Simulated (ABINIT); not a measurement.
## Geometry relaxation of ZrS (part 1 of 2)

System: ZrS (2 atoms in the cell).
Method: Kohn-Sham DFT of a periodic cell, PBEsol, PseudoDojo NC SR PBEsol v0.4.1 standard, no spin polarisation (ABINIT 10.8.3).

The structure derives from an entry of the Crystallography Open Database.

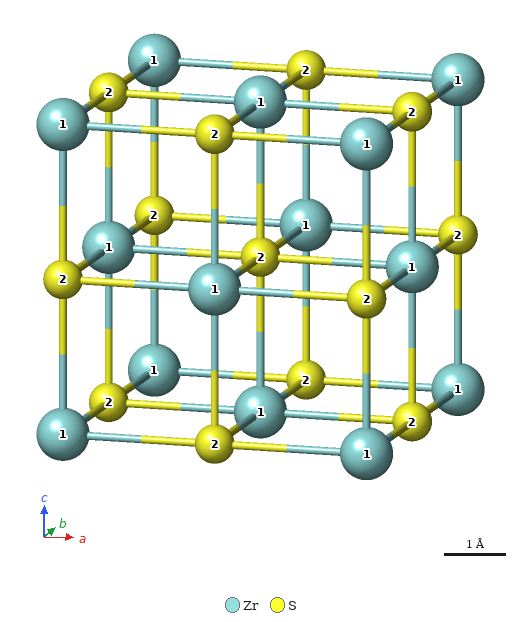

**Figure 1.** The starting structure (ball-and-stick view of the cell 4 times as large as that of the calculation, set on its symmetry axes, seen slightly off an axis; atoms are numbered from 1 in the order of the input). An atom can appear more than once, as a periodic image.

Results in brief

- outcome: converged
- space group (tolerance 0.01 Å): Fm-3m (225)
- electrons treated: 18
- free energy: −1679.6736 eV
- Fermi energy: 12.094 eV
- gap on the k-point mesh: none (metallic)
- pressure: 0.00 GPa
- final volume: 34.52 Å³
- largest force (length of the vector) at the end: under 0.001 eV/Å
- final cell: a = 3.655 Å, b = 3.655 Å, c = 3.655 Å, α = 60.00°, β = 60.00°, γ = 60.00°
- hardware: 1 thread of Intel Xeon (Granite Rapids), 32 GiB of memory available, shared host
- wall time: 63 s
- peak memory: 0.08 GiB

Input file
```
# Pseudopotentials
pp_dirpath "./"
pseudos "Zr.upf, S.upf"

# Structure
acell 3*1.0 Angstrom
rprim
     0.0000000000     2.6250000000     2.6250000000
     2.6250000000     0.0000000000     2.6250000000
     2.6250000000     2.6250000000     0.0000000000
ntypat 2
znucl 40 16
natom 2
typat 1 2
chkprim 0
chksymtnons 0
tolsym 1.0e-6
xred
            0.0            0.0            0.0
            1/2            1/2            1/2

# Plane-wave basis
ecut 33.0
ecutsm 0.5

# k points
kptopt 1
ngkpt 7 7 7
nshiftk 1
shiftk 0.0 0.0 0.0

# Exchange and correlation
ixc -116133

# Bands and occupations
nband 13
occopt 3
tsmear 0.00183747

# SCF cycle
nstep 80
tolvrs 1.0e-12

# Output
iomode 3
prteig 0
prtebands 0
prtwf 0
prtden 0

# Relaxation
ionmov 2
optcell 2
ntime 50
tolmxf 2.0e-5
dilatmx 1.08
```

Launched with:
```bash
abinit run.abi > log 2>&1
```

The program's output
```
.Version 10.8.3 of ABINIT
 Symmetries : space group Fm -3 m (#225); Bravais cF (face-center cubic)
================================================================================
 Values of the parameters that define the memory need of the present run
     intxc =       0    ionmov =       2      iscf =       7    lmnmax =       6
     lnmax =       6     mgfft =      40  mpssoang =       3    mqgrid =    3001
     natom =       2  nloc_mem =       1    nspden =       1   nspinor =       1
    nsppol =       1      nsym =      48    n1xccc =    2501    ntypat =       2
    occopt =       3   xclevel =       2
       mpw =        2810          nfft =       64000          nkpt =          20
================================================================================
================================================================================

--------------------------------------------------------------------------------
------------- Echo of variables that govern the present computation ------------
--------------------------------------------------------------------------------
 -outvars: echo values of preprocessed input variables --------
            acell      1.8897261259E+00  1.8897261259E+00  1.8897261259E+00 Bohr
              amu      9.12240000E+01  3.20660000E+01
          chkprim           0
      chksymtnons           0
          dilatmx      1.08000000E+00
             ecut      3.30000000E+01 Hartree
           ecutsm      5.00000000E-01 Hartree
           ionmov           2
              ixc     -116133
         kptrlatt        7    0    0      0    7    0      0    0    7
          kptrlen      4.91067523E+01
            natom           2
            nband          13
            ngfft          40      40      40
             nkpt          20
            nstep          80
             nsym          48
            ntime          50
           ntypat           2
           occopt           3
          optcell           2
           prtden           0
        prtebands           0
           prteig           0
            prtwf           0
            rprim      0.0000000000E+00  2.6250000000E+00  2.6250000000E+00
                       2.6250000000E+00  0.0000000000E+00  2.6250000000E+00
                       2.6250000000E+00  2.6250000000E+00  0.0000000000E+00
          spgroup         225
           tolmxf      2.00000000E-05
           tolsym      1.00000000E-06
           tolvrs      1.00000000E-12
           tsmear      1.83747000E-03 Hartree
            typat      1  2
           xangst      0.0000000000E+00  0.0000000000E+00  0.0000000000E+00
                       2.6250000000E+00  2.6250000000E+00  2.6250000000E+00
            xcart      0.0000000000E+00  0.0000000000E+00  0.0000000000E+00
                       4.9605310805E+00  4.9605310805E+00  4.9605310805E+00
             xred      0.0000000000E+00  0.0000000000E+00  0.0000000000E+00
                       5.0000000000E-01  5.0000000000E-01  5.0000000000E-01
            znucl       40.00000   16.00000

================================================================================

 chkinp: Checking input parameters for consistency.

================================================================================
== DATASET  1 ==================================================================

--- !DatasetInfo
iteration_state: {dtset: 1, }
dimensions: {natom: 2, nkpt: 20, mband: 13, nsppol: 1, nspinor: 1, nspden: 1, mpw: 2810, }
cutoff_energies: {ecut:  33.0, pawecutdg:  -1.0, }
electrons: {nelect:   1.80000000E+01, charge:   0.00000000E+00, occopt:   3.00000000E+00, tsmear:   1.83747000E-03, }
meta: {optdriver: 0, ionmov: 2, optcell: 2, iscf: 7, paral_kgb: 0, }
...

 Real(R)+Recip(G) space primitive vectors, cartesian coordinates (Bohr,Bohr^-1):
 R(1)=  0.0000000  4.9605311  4.9605311  G(1)= -0.1007957  0.1007957  0.1007957
 R(2)=  4.9605311  0.0000000  4.9605311  G(2)=  0.1007957 -0.1007957  0.1007957
 R(3)=  4.9605311  4.9605311  0.0000000  G(3)=  0.1007957  0.1007957 -0.1007957
 Unit cell volume ucvol=  2.4412627E+02 bohr^3
 Angles (23,13,12)=  6.00000000E+01  6.00000000E+01  6.00000000E+01 degrees

 getcut: wavevector=  0.0000  0.0000  0.0000  ngfft=  40  40  40
         ecut(hartree)=     38.491   => boxcut(ratio)=   2.04160

--- Pseudopotential description ------------------------------------------------
- pspini: atom type   1  psp file is ./Zr.upf
  40.00000  12.00000  180301                  znucl, zion, pspdat
12 -116133 2 -1 1604                          pspcod,pspxc,lmax,lloc,mmax
     nproj     2     2     2

- pspini: atom type   2  psp file is ./S.upf
  16.00000   6.00000  180301                  znucl, zion, pspdat
12 -116133 2 -1 1146                          pspcod,pspxc,lmax,lloc,mmax
     nproj     2     2     2

   4.96906426E+02                                ecore*ucvol(ha*bohr**3)
--------------------------------------------------------------------------------

================================================================================

=== [ionmov= 2] Broyden-Fletcher-Goldfarb-Shanno method (forces)
================================================================================

--- Iteration: ( 1/50) Internal Cycle: (1/1)
--------------------------------------------------------------------------------

---SELF-CONSISTENT-FIELD CONVERGENCE--------------------------------------------

--- !BeginCycle
iteration_state: {dtset: 1, itime: 1, icycle: 1, }
solver: {iscf: 7, nstep: 80, nline: 4, wfoptalg: 0, }
tolerances: {tolvrs: 1.00E-12, }
...

     iter   Etot(hartree)      deltaE(h)  residm     vres2
 ETOT  1  -61.694856463447    -6.169E+01 5.531E-02 8.478E+01
 ETOT  2  -61.718931333406    -2.407E-02 9.722E-02 4.861E+01
 ETOT  3  -61.725613893319    -6.683E-03 5.790E-03 3.193E-02
 ETOT  4  -61.725623276289    -9.383E-06 3.935E-03 7.126E-04
 ETOT  5  -61.725623423969    -1.477E-07 3.480E-04 4.309E-05
 ETOT  6  -61.725623432727    -8.758E-09 2.282E-04 6.977E-08
 ETOT  7  -61.725623432959    -2.322E-10 2.755E-05 4.000E-10
 ETOT  8  -61.725623432974    -1.459E-11 3.453E-05 4.145E-10
 ETOT  9  -61.725623432975    -1.478E-12 1.950E-05 5.572E-13

 At SCF step    9       vres2   =  5.57E-13 < tolvrs=  1.00E-12 =>converged.

 Cartesian components of stress tensor (hartree/bohr^3)
  sigma(1 1)=  2.12764364E-04  sigma(3 2)=  0.00000000E+00
  sigma(2 2)=  2.12764364E-04  sigma(3 1)=  0.00000000E+00
  sigma(3 3)=  2.12764364E-04  sigma(2 1)=  0.00000000E+00

--- !ResultsGS
iteration_state: {dtset: 1, itime: 1, icycle: 1, }
comment   : Summary of ground state results
lattice_vectors:
- [  0.0000000,   4.9605311,   4.9605311, ]
- [  4.9605311,   0.0000000,   4.9605311, ]
- [  4.9605311,   4.9605311,   0.0000000, ]
lattice_lengths: [   7.01525,    7.01525,    7.01525, ]
lattice_angles: [ 60.000,  60.000,  60.000, ] # degrees, (23, 13, 12)
lattice_volume:   2.4412627E+02
convergence: {deltae: -1.478E-12, res2:  5.572E-13, residm:  1.950E-05, diffor: null, }
etotal    :  -6.17256234E+01
entropy   :   0.00000000E+00
fermie    :   4.21243620E-01
cartesian_stress_tensor: # hartree/bohr^3
- [  2.12764364E-04,   0.00000000E+00,   0.00000000E+00, ]
- [  0.00000000E+00,   2.12764364E-04,   0.00000000E+00, ]
- [  0.00000000E+00,   0.00000000E+00,   2.12764364E-04, ]
pressure_GPa:  -6.2597E+00
xred      :
- [  0.0000E+00,   0.0000E+00,   0.0000E+00, Zr]
- [  5.0000E-01,   5.0000E-01,   5.0000E-01,  S]
cartesian_forces: # hartree/bohr
- [ -0.00000000E+00,  -0.00000000E+00,  -0.00000000E+00, ]
- [ -0.00000000E+00,  -0.00000000E+00,  -0.00000000E+00, ]
force_length_stats: {min:   0.00000000E+00, max:   0.00000000E+00, mean:   0.00000000E+00, }
...

 Integrated electronic density in atomic spheres:
 ------------------------------------------------
 Atom  Sphere_radius  Integrated_density
    1        2.00000          8.40732257
    2        2.00000          4.00251294

---OUTPUT-----------------------------------------------------------------------

 Cartesian coordinates (xcart) [bohr]
  0.00000000000000E+00  0.00000000000000E+00  0.00000000000000E+00
  4.96053108050793E+00  4.96053108050793E+00  4.96053108050793E+00
 Reduced coordinates (xred)
  0.00000000000000E+00  0.00000000000000E+00  0.00000000000000E+00
  5.00000000000000E-01  5.00000000000000E-01  5.00000000000000E-01
 Cartesian forces (fcart) [Ha/bohr]; max,rms= 0.00000E+00 0.00000E+00 (free atoms)
 -0.00000000000000E+00 -0.00000000000000E+00 -0.00000000000000E+00
 -0.00000000000000E+00 -0.00000000000000E+00 -0.00000000000000E+00
 Gradient of E wrt nuclear positions in reduced coordinates (gred)
  0.00000000000000E+00  0.00000000000000E+00  0.00000000000000E+00
  0.00000000000000E+00  0.00000000000000E+00  0.00000000000000E+00
 Scale of Primitive Cell (acell) [bohr]
  1.88972612590778E+00  1.88972612590778E+00  1.88972612590778E+00
 Real space primitive translations (rprimd) [bohr]
  0.00000000000000E+00  4.96053108050793E+00  4.96053108050793E+00
  4.96053108050793E+00  0.00000000000000E+00  4.96053108050793E+00
  4.96053108050793E+00  4.96053108050793E+00  0.00000000000000E+00
 Unitary Cell Volume (ucvol) [Bohr^3]=  2.44126272975347E+02
 Angles (23,13,12)= [degrees]
  6.00000000000000E+01  6.00000000000000E+01  6.00000000000000E+01
 Lengths [Bohr]
  7.01525033062758E+00  7.01525033062758E+00  7.01525033062758E+00
 Stress tensor in cartesian coordinates (strten) [Ha/bohr^3]
  2.12764364275529E-04  0.00000000000000E+00  0.00000000000000E+00
  0.00000000000000E+00  2.12764364275527E-04  0.00000000000000E+00
  0.00000000000000E+00  0.00000000000000E+00  2.12764364275525E-04
 Total energy (etotal) [Ha]= -6.17256234329751E+01

--- Iteration: ( 2/50) Internal Cycle: (1/1)
--------------------------------------------------------------------------------

---SELF-CONSISTENT-FIELD CONVERGENCE--------------------------------------------

--- !BeginCycle
iteration_state: {dtset: 1, itime: 2, icycle: 1, }
solver: {iscf: 7, nstep: 80, nline: 4, wfoptalg: 0, }
tolerances: {tolvrs: 1.00E-12, }
...

     iter   Etot(hartree)      deltaE(h)  residm     vres2
 ETOT  1  -61.724100416599    -6.172E+01 4.913E-01 1.823E+01
 ETOT  2  -61.725564707000    -1.464E-03 1.272E-02 6.384E+00
 ETOT  3  -61.726419194110    -8.545E-04 4.260E-05 4.931E-02
 ETOT  4  -61.726425637123    -6.443E-06 8.365E-02 7.247E-04
 ETOT  5  -61.726425709686    -7.256E-08 2.607E-04 5.617E-06
 ETOT  6  -61.726425710214    -5.279E-10 1.685E-02 1.889E-07
 ETOT  7  -61.726425710239    -2.500E-11 1.288E-04 9.914E-10
 ETOT  8  -61.726425710238     1.073E-12 9.603E-03 5.657E-12
 ETOT  9  -61.726425710240    -2.352E-12 3.355E-05 1.353E-14

 At SCF step    9       vres2   =  1.35E-14 < tolvrs=  1.00E-12 =>converged.

 Cartesian components of stress tensor (hartree/bohr^3)
  sigma(1 1)=  1.31234120E-04  sigma(3 2)=  0.00000000E+00
  sigma(2 2)=  1.31234120E-04  sigma(3 1)=  0.00000000E+00
  sigma(3 3)=  1.31234120E-04  sigma(2 1)=  0.00000000E+00

--- !ResultsGS
iteration_state: {dtset: 1, itime: 2, icycle: 1, }
comment   : Summary of ground state results
lattice_vectors:
- [  0.0000000,   4.9288684,   4.9288684, ]
- [  4.9288684,   0.0000000,   4.9288684, ]
- [  4.9288684,   4.9288684,   0.0000000, ]
lattice_lengths: [   6.97047,    6.97047,    6.97047, ]
lattice_angles: [ 60.000,  60.000,  60.000, ] # degrees, (23, 13, 12)
lattice_volume:   2.3948132E+02
convergence: {deltae: -2.352E-12, res2:  1.353E-14, residm:  3.355E-05, diffor: null, }
etotal    :  -6.17264257E+01
entropy   :   0.00000000E+00
fermie    :   4.30665115E-01
cartesian_stress_tensor: # hartree/bohr^3
- [  1.31234120E-04,   0.00000000E+00,   0.00000000E+00, ]
- [  0.00000000E+00,   1.31234120E-04,   0.00000000E+00, ]
- [  0.00000000E+00,   0.00000000E+00,   1.31234120E-04, ]
pressure_GPa:  -3.8610E+00
xred      :
- [  0.0000E+00,   0.0000E+00,   0.0000E+00, Zr]
- [  5.0000E-01,   5.0000E-01,   5.0000E-01,  S]
cartesian_forces: # hartree/bohr
- [ -0.00000000E+00,  -0.00000000E+00,  -0.00000000E+00, ]
- [ -0.00000000E+00,  -0.00000000E+00,  -0.00000000E+00, ]
force_length_stats: {min:   0.00000000E+00, max:   0.00000000E+00, mean:   0.00000000E+00, }
...

 Integrated electronic density in atomic spheres:
 ------------------------------------------------
 Atom  Sphere_radius  Integrated_density
    1        2.00000          8.39212854
    2        2.00000          3.99101682

---OUTPUT-----------------------------------------------------------------------

 Cartesian coordinates (xcart) [bohr]
  0.00000000000000E+00  0.00000000000000E+00  0.00000000000000E+00
  4.92886835325353E+00  4.92886835325353E+00  4.92886835325353E+00
 Reduced coordinates (xred)
  0.00000000000000E+00  0.00000000000000E+00  0.00000000000000E+00
  5.00000000000000E-01  5.00000000000000E-01  5.00000000000000E-01
 Cartesian forces (fcart) [Ha/bohr]; max,rms= 0.00000E+00 0.00000E+00 (free atoms)
 -0.00000000000000E+00 -0.00000000000000E+00 -0.00000000000000E+00
 -0.00000000000000E+00 -0.00000000000000E+00 -0.00000000000000E+00
 Gradient of E wrt nuclear positions in reduced coordinates (gred)
  0.00000000000000E+00  0.00000000000000E+00  0.00000000000000E+00
  0.00000000000000E+00  0.00000000000000E+00  0.00000000000000E+00
 Scale of Primitive Cell (acell) [bohr]
  6.97047247232268E+00  6.97047247232268E+00  6.97047247232268E+00
 Real space primitive translations (rprimd) [bohr]
  0.00000000000000E+00  4.92886835325353E+00  4.92886835325353E+00
  4.92886835325353E+00  0.00000000000000E+00  4.92886835325353E+00
  4.92886835325353E+00  4.92886835325353E+00  0.00000000000000E+00
 Unitary Cell Volume (ucvol) [Bohr^3]=  2.39481324511920E+02
 Angles (23,13,12)= [degrees]
  6.00000000000000E+01  6.00000000000000E+01  6.00000000000000E+01
 Lengths [Bohr]
  6.97047247232268E+00  6.97047247232268E+00  6.97047247232268E+00
 Stress tensor in cartesian coordinates (strten) [Ha/bohr^3]
  1.31234119813499E-04  0.00000000000000E+00  0.00000000000000E+00
  0.00000000000000E+00  1.31234119813500E-04  0.00000000000000E+00
  0.00000000000000E+00  0.00000000000000E+00  1.31234119813502E-04
 Total energy (etotal) [Ha]= -6.17264257102404E+01

 Difference of energy with previous step (new-old):
           Absolute (Ha)=-8.02277E-04
           Relative     =-1.29974E-05

--- Iteration: ( 3/50) Internal Cycle: (1/1)
--------------------------------------------------------------------------------

---SELF-CONSISTENT-FIELD CONVERGENCE--------------------------------------------

--- !BeginCycle
iteration_state: {dtset: 1, itime: 3, icycle: 1, }
solver: {iscf: 7, nstep: 80, nline: 4, wfoptalg: 0, }
tolerances: {tolvrs: 1.00E-12, }
...

     iter   Etot(hartree)      deltaE(h)  residm     vres2
 ETOT  1  -61.721577202732    -6.172E+01 1.521E-03 4.209E+01
 ETOT  2  -61.724941385943    -3.364E-03 1.679E-04 1.454E+01
 ETOT  3  -61.726851169207    -1.910E-03 4.982E-05 9.954E-02
 ETOT  4  -61.726863927753    -1.276E-05 3.198E-05 1.417E-03
 ETOT  5  -61.726864066282    -1.385E-07 1.335E-05 8.753E-06
 ETOT  6  -61.726864067041    -7.582E-10 1.437E-05 3.766E-07
 ETOT  7  -61.726864067082    -4.160E-11 7.025E-06 1.754E-09
 ETOT  8  -61.726864067083    -1.123E-12 8.350E-06 1.101E-11
 ETOT  9  -61.726864067084    -3.553E-13 3.912E-06 7.518E-15

 At SCF step    9       vres2   =  7.52E-15 < tolvrs=  1.00E-12 =>converged.

 Cartesian components of stress tensor (hartree/bohr^3)
  sigma(1 1)= -9.83311427E-06  sigma(3 2)=  0.00000000E+00
  sigma(2 2)= -9.83311427E-06  sigma(3 1)=  0.00000000E+00
  sigma(3 3)= -9.83311427E-06  sigma(2 1)=  0.00000000E+00
```
